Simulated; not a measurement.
# GeTe: energies, forces and stress near the listed structure

How do energy, forces, pressure and gap of GeTe change under distortions that keep the symmetry, other functionals? Each case is one self-consistent run.

Computed with an electronic-structure code (DFT PBE, scalar-relativistic, plane waves, PAW, unless a step's input says otherwise).

### Step 1. Starting point

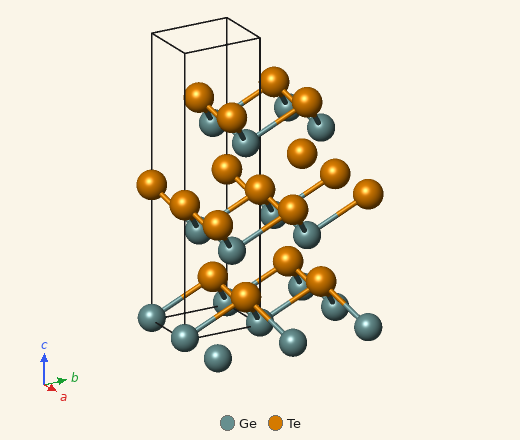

Start, viewed slightly off an axis; germanium teal, tellurium orange. 2×2×1 cells are drawn. Atoms on the faces are drawn again on the opposite ones. The cell drawn here is the conventional one, which holds 3 of the cells typed in the input.

Structure file:

```cif
data_structure
_symmetry_space_group_name_H-M 'R3m:H'
_symmetry_Int_Tables_number 160
_cell_length_a 4.1890
_cell_length_b 4.1890
_cell_length_c 11.0371
_cell_angle_alpha 90.000
_cell_angle_beta 90.000
_cell_angle_gamma 120.000
_cell_volume 167.73
loop_
_atom_site_label
_atom_site_type_symbol
_atom_site_symmetry_multiplicity
_atom_site_Wyckoff_symbol
_atom_site_fract_x
_atom_site_fract_y
_atom_site_fract_z
_atom_site_occupancy
Ge1 Ge 3 a 0.00000 0.00000 0.00778 1
Te1 Te 3 a 0.33333 0.66667 0.13789 1
```

The structure comes from the Materials Project (structure only).

### Step 2. Strain and moves within the space group

What differs from the listed cell: strain xx, yy, zz, yz, xz, xy = -3.1, -3.1, +5.9, +0.0, +0.0, +0.0 %; atoms moved by 0.03 Å root mean square, at most 0.03 Å.

Input file input.yaml:

```yaml
crystal:
  lattice:
    - [2.0289148089, 1.1713945111, 3.8949478081]
    - [-2.0289148089, 1.1713945111, 3.8949478081]
    - [0.0, -2.3427890222, 3.8949478081]
  atoms:
    - { symbol: Ge, position: [0.9949413009, 0.9949413009, 0.9949413009] }
    - { symbol: Te, position: [0.5260586991, 0.5260586991, 0.5260586991] }
basis:
  ecutwfc: 420
kpoints:
  mp_grid: { grid: [12, 12, 12] }
hamiltonian:
  xc: pbe
scf:
  occupations: { method: gaussian, width: 0.05 }
output:
  forces: true
  stress: true
  eigenvalues: true
```

Run with:

```
> dft run input.yaml --threads 1 --pin off --max-ram 3584MiB --backend cpu --events-out ev --progress --plain --runs-dir out
```

Output, cut to the lines that bear on the results:

```text
Warning: RAYON_NUM_THREADS=1 ignored (pool sized by the plan → 1); use --threads N
[...]
Pseudopotentials: kind: paw
Pseudopotential: Ge, paw, valence charge 14, recommended cutoff 420 eV (normal), Ge.paw
Pseudopotential: Te, paw, valence charge 16, recommended cutoff 420 eV (normal), Te.paw
Functional definition: PBE
[...]
Crystal: 2 atoms, lattice volume = 55.542 Å³
Basis set: ecut = 420 eV, 1117 PW (Γ), exchange–correlation on 64×64×64 points (8 copies of the dense FFT grid, shifted against one another)
Bands: 19, of which v1, the nominal top of the filled ones, is band 15 counted from 1 (14 counted from 0)
Symmetry: 6 space group operations
Space group: R3m (ITA 160), of the structure as read, at distance tolerance 3.8e-5 Å
k-points: 189 of 1728 (time reversal used)
[...]
SCF iter   1: F=—  HF=-11275.065673 eV  |F-HF|=—  |Δ(HF+E_count)|=         —  Δρ=1.91e-3  dr2=2.84e-3  ethr=1.77e-3  ⟨swp⟩=6.0  Hψ=18434  notcnv=0
[...]
SCF iter   7: F=-11275.064144 eV  HF=-11275.064144 eV  |F-HF|=2.97e-8  |Δ(HF+E_count)|=   6.76e-8  Δρ=7.80e-6  dr2=3.86e-8  ethr=3.33e-10  ⟨swp⟩=6.0  Hψ=16541  notcnv=0
[...]
SCF converged after 7 iterations
Free energy (F): -11275.064144 eV
[...]
E sigma→0 (E₀):  -11275.063916 eV
Entropy (-TS):   -0.000456 eV (-0.228 meV/atom)
Fermi energy:    9.192944 eV
[...]
--- Forces (eV/Å), atoms counted from 1 ---
  atom   1  Ge     0.00000000     0.00000000    -0.23862721
  atom   2  Te     0.00000000     0.00000000     0.23862741
[...]
--- Stress (GPa, compression-positive) ---
        2.502038       0.000000      -0.000000
        0.000000       2.502038       0.000000
       -0.000000      -0.000000      -1.686506
  P = ⅓ Tr σ = 1.1059 GPa (11.059 kbar)
--- Band table (eV; the first three rows and the last of 189) ---
  k-point 0: bands = ["-27.9722", "-27.9722", "-27.9711", "-27.9685", "-27.9685", "-15.8471", "-15.8471", "-15.8375", "-15.8375", "-15.8348", "-4.1132", "3.7561", "6.4288", "7.7050", "7.7050", "11.6841", "12.1786", "12.1786", "14.8947"]
[...]
```

It took 11 s on 1 thread of Intel Xeon Platinum 8488C (Sapphire Rapids), shared host; peak memory 0.63 GiB.

### Step 3. Functional and cell changed: PBEsol

What differs from the listed cell: strain xx, yy, zz, yz, xz, xy = +3.3, +3.3, -2.7, +0.0, +0.0, +0.0 %; atoms moved by 0.03 Å root mean square, at most 0.03 Å.

input.yaml, as its differences from that of step 2:

```diff
@@ -2,5 +2,5 @@
   lattice:
-    - [2.0289148089, 1.1713945111, 3.8949478081]
-    - [-2.0289148089, 1.1713945111, 3.8949478081]
-    - [0.0, -2.3427890222, 3.8949478081]
+    - [2.1634650648, 1.2490771375, 3.5794345568]
+    - [-2.1634650648, 1.2490771375, 3.5794345568]
+    - [0.0, -2.4981542751, 3.5794345568]
   atoms:
@@ -13,3 +13,3 @@
 hamiltonian:
-  xc: pbe
+  xc: pbesol
 scf:
```

Run with:

```
> dft run input.yaml --threads 1 --pin off --max-ram 3584MiB --backend cpu --events-out ev --progress --plain --runs-dir out
```

Output, cut to the lines that bear on the results:

```text
Warning: RAYON_NUM_THREADS=1 ignored (pool sized by the plan → 1); use --threads N
[...]
[... 3 set-up lines as earlier in the session ...]
Functional definition: PBEsol
[...]
Crystal: 2 atoms, lattice volume = 58.037 Å³
Basis set: ecut = 420 eV, 1145 PW (Γ), exchange–correlation on 60×60×60 points (8 copies of the dense FFT grid, shifted against one another)
Bands: 19, of which v1, the nominal top of the filled ones, is band 15 counted from 1 (14 counted from 0)
[... 1 set-up line as earlier in the session ...]
Space group: R3m (ITA 160), of the structure as read, at distance tolerance 3.9e-5 Å
k-points: 189 of 1728 (time reversal used)
[...]
SCF iter   1: F=—  HF=-11155.127250 eV  |F-HF|=—  |Δ(HF+E_count)|=         —  Δρ=2.12e-3  dr2=3.38e-3  ethr=1.77e-3  ⟨swp⟩=6.1  Hψ=18225  notcnv=0
[...]
SCF iter   6: F=-11155.124813 eV  HF=-11155.124813 eV  |F-HF|=2.10e-9  |Δ(HF+E_count)|=  3.55e-10  Δρ=5.38e-6  dr2=1.33e-8  ethr=3.33e-10  ⟨swp⟩=6.0  Hψ=16318  notcnv=0
[...]
SCF converged after 6 iterations
Free energy (F): -11155.124813 eV
[...]
E sigma→0 (E₀):  -11155.124813 eV
Fermi energy:    8.241322 eV
[...]
--- Forces (eV/Å), atoms counted from 1 ---
  atom   1  Ge     0.00000000     0.00000000    -0.05180872
  atom   2  Te     0.00000000    -0.00000000     0.05181341
[...]
--- Stress (GPa, compression-positive) ---
       -4.546265      -0.000000      -0.000000
       -0.000000      -4.546265      -0.000000
        0.000000      -0.000000      -2.812598
  P = ⅓ Tr σ = -3.9684 GPa (-39.684 kbar)
--- Band table (eV; the first three rows and the last of 189) ---
  k-point 0: bands = ["-28.5910", "-28.5910", "-28.5750", "-28.5750", "-28.5683", "-16.6616", "-16.6616", "-16.6558", "-16.6558", "-16.6531", "-4.5508", "3.0004", "6.4587", "6.4587", "6.7056", "10.8255", "11.3518", "11.3518", "13.8433"]
[...]
```

Run time: 11 s. Hardware: 1 thread of Intel Xeon Platinum 8488C (Sapphire Rapids), shared host; peak memory 0.63 GiB.

### Step 4. Again, with lower_state_search standard

input.yaml, as its differences from that of step 3:

```diff
@@ -16,5 +16,6 @@
   occupations: { method: gaussian, width: 0.05 }
+  lower_state_search: standard
 output:
   forces: true
+  eigenvalues: true
   stress: true
-  eigenvalues: true
```

Run with:

```
> dft run input.yaml --threads 1 --pin off --max-ram 3584MiB --backend cpu --events-out ev --progress --plain --runs-dir out
```

Output, cut to the lines that bear on the results:

```text
Warning: RAYON_NUM_THREADS=1 ignored (pool sized by the plan → 1); use --threads N
[...]
[... 4 set-up lines as earlier in the session ...]
[...]
Crystal: 2 atoms, lattice volume = 58.037 Å³
Basis set: ecut = 420 eV, 1145 PW (Γ), exchange–correlation on 60×60×60 points (8 copies of the dense FFT grid, shifted against one another)
Bands: 19, of which v1, the nominal top of the filled ones, is band 15 counted from 1 (14 counted from 0)
[... 2 set-up lines as earlier in the session ...]
k-points: 189 of 1728 (time reversal used)
[...]
SCF iter   1: F=—  HF=-11155.127250 eV  |F-HF|=—  |Δ(HF+E_count)|=         —  Δρ=2.12e-3  dr2=3.38e-3  ethr=1.77e-3  ⟨swp⟩=6.1  Hψ=18225  notcnv=0
[...]
SCF iter   6: F=-11155.124813 eV  HF=-11155.124813 eV  |F-HF|=2.10e-9  |Δ(HF+E_count)|=  3.55e-10  Δρ=5.38e-6  dr2=1.33e-8  ethr=3.33e-10  ⟨swp⟩=6.0  Hψ=16318  notcnv=0
[...]
SCF converged after 6 iterations
Free energy (F): -11155.124813 eV
[...]
E sigma→0 (E₀):  -11155.124813 eV
Fermi energy:    8.241322 eV
[...]
--- Forces (eV/Å), atoms counted from 1 ---
  atom   1  Ge     0.00000000     0.00000000    -0.05180872
  atom   2  Te     0.00000000    -0.00000000     0.05181341
[...]
--- Stress (GPa, compression-positive) ---
       -4.546265      -0.000000      -0.000000
       -0.000000      -4.546265      -0.000000
        0.000000      -0.000000      -2.812598
  P = ⅓ Tr σ = -3.9684 GPa (-39.684 kbar)
--- Band table (eV; the first three rows and the last of 189) ---
  k-point 0: bands = ["-28.5910", "-28.5910", "-28.5750", "-28.5750", "-28.5683", "-16.6616", "-16.6616", "-16.6558", "-16.6558", "-16.6531", "-4.5508", "3.0004", "6.4587", "6.4587", "6.7056", "10.8255", "11.3518", "11.3518", "13.8433"]
[...]
```

Wall time 11 s (1 thread of Intel Xeon Platinum 8488C (Sapphire Rapids), shared host); peak memory 0.63 GiB.

```
    run     ending  energy change  pressure (GPa)  gap (eV)  force (eV/Å)  cycles  time
 step 3  converged              0            -4.0      0.71          0.05       6  11 s
variant  converged   0.0 meV/atom            -4.0      0.71          0.05       6  11 s
```

The changed input (search for lower states) leaves the energy the same to the digits printed. Cost: the same number of cycles.

### Step 5. Another functional, on a distorted cell: PBEsol

What differs from the listed cell: strain xx, yy, zz, yz, xz, xy = -5.7, -5.7, +0.3, +0.0, +0.0, +0.0 %; atoms moved by 0.15 Å root mean square, at most 0.15 Å.

Input file input.yaml:

```yaml
crystal:
  lattice:
    - [1.9752329432, 1.1404012715, 3.6902836037]
    - [-1.9752329432, 1.1404012715, 3.6902836037]
    - [0.0, -2.2808025429, 3.6902836037]
  atoms:
    - { symbol: Ge, position: [1.0058137444, 1.0058137444, 1.0058137444] }
    - { symbol: Te, position: [0.5151862556, 0.5151862556, 0.5151862556] }
basis:
  ecutwfc: 420
kpoints:
  mp_grid: { grid: [12, 12, 12] }
hamiltonian:
  xc: pbesol
scf:
  occupations: { method: gaussian, width: 0.05 }
output:
  forces: true
  stress: true
  eigenvalues: true
```

Run with:

```
> dft run input.yaml --threads 1 --pin off --max-ram 3584MiB --backend cpu --events-out ev --progress --plain --runs-dir out
```

Output, cut to the lines that bear on the results:

```text
Warning: RAYON_NUM_THREADS=1 ignored (pool sized by the plan → 1); use --threads N
[...]
[... 4 set-up lines as earlier in the session ...]
[...]
Crystal: 2 atoms, lattice volume = 49.875 Å³
Basis set: ecut = 420 eV, 991 PW (Γ), exchange–correlation on 60×60×60 points (8 copies of the dense FFT grid, shifted against one another)
Bands: 19, of which v1, the nominal top of the filled ones, is band 15 counted from 1 (14 counted from 0)
[... 1 set-up line as earlier in the session ...]
Space group: R3m (ITA 160), of the structure as read, at distance tolerance 3.7e-5 Å
k-points: 189 of 1728 (time reversal used)
[...]
SCF iter   1: F=—  HF=-11155.100060 eV  |F-HF|=—  |Δ(HF+E_count)|=         —  Δρ=1.76e-3  dr2=1.17e-3  ethr=1.77e-3  ⟨swp⟩=5.9  Hψ=18250  notcnv=0
[...]
SCF iter   7: F=-11155.098340 eV  HF=-11155.098340 eV  |F-HF|=7.99e-8  |Δ(HF+E_count)|=   7.04e-7  Δρ=1.06e-5  dr2=3.47e-8  ethr=3.33e-10  ⟨swp⟩=3.1  Hψ=15179  notcnv=0
[...]
SCF converged after 7 iterations
Free energy (F): -11155.098340 eV
[...]
E sigma→0 (E₀):  -11155.098089 eV
Entropy (-TS):   -0.000503 eV (-0.251 meV/atom)
Fermi energy:    10.359114 eV
[...]
--- Forces (eV/Å), atoms counted from 1 ---
  atom   1  Ge     0.00000000    -0.00000000    -0.17683815
  atom   2  Te     0.00000000     0.00000000     0.17683314
[...]
--- Stress (GPa, compression-positive) ---
        3.633706      -0.000000      -0.000000
        0.000000       3.633706      -0.000000
       -0.000000      -0.000000      -2.685913
  P = ⅓ Tr σ = 1.5272 GPa (15.272 kbar)
--- Band table (eV; the first three rows and the last of 189) ---
  k-point 0: bands = ["-26.6161", "-26.6077", "-26.6077", "-26.5802", "-26.5802", "-14.4896", "-14.4896", "-14.4868", "-14.4828", "-14.4828", "-3.3229", "5.6884", "7.4603", "9.1446", "9.1446", "14.0266", "14.0266", "14.2379", "15.2193"]
[...]
```

Run time: 10 s. Hardware: 1 thread of Intel Xeon Platinum 8488C (Sapphire Rapids), shared host; peak memory 0.61 GiB.

### Step 6. All points side by side

| step | case | energy (meV/atom) | pressure (GPa) | largest force (eV/Å) | gap on the mesh (eV) |
| --- | --- | --- | --- | --- | --- |
|  | listed cell, run earlier | 0 | 1.1 | 0.20 | 0.58 |
| 2 | strain and moves within the space group | +26.5 | 1.1 | 0.24 | 0.00 |
| 3 | functional and cell changed: PBEsol | n/a | -4.0 | 0.05 | 0.71 |
| 5 | another functional, on a distorted cell: PBEsol | n/a | 1.5 | 0.18 | 0.00 |

Energies are counted from the listed cell, with the smearing taken to zero. Other atoms or functionals have another zero of energy (n/a). A gap of 0.00 means a metal on the mesh.

What this shows: At the listed geometry the pressure is 1.1 GPa and the largest force 0.20 eV/Å: not this functional's equilibrium. No comparable point lies below the listed cell. These runs have no spin-orbit coupling; with Te it would split and shift bands.
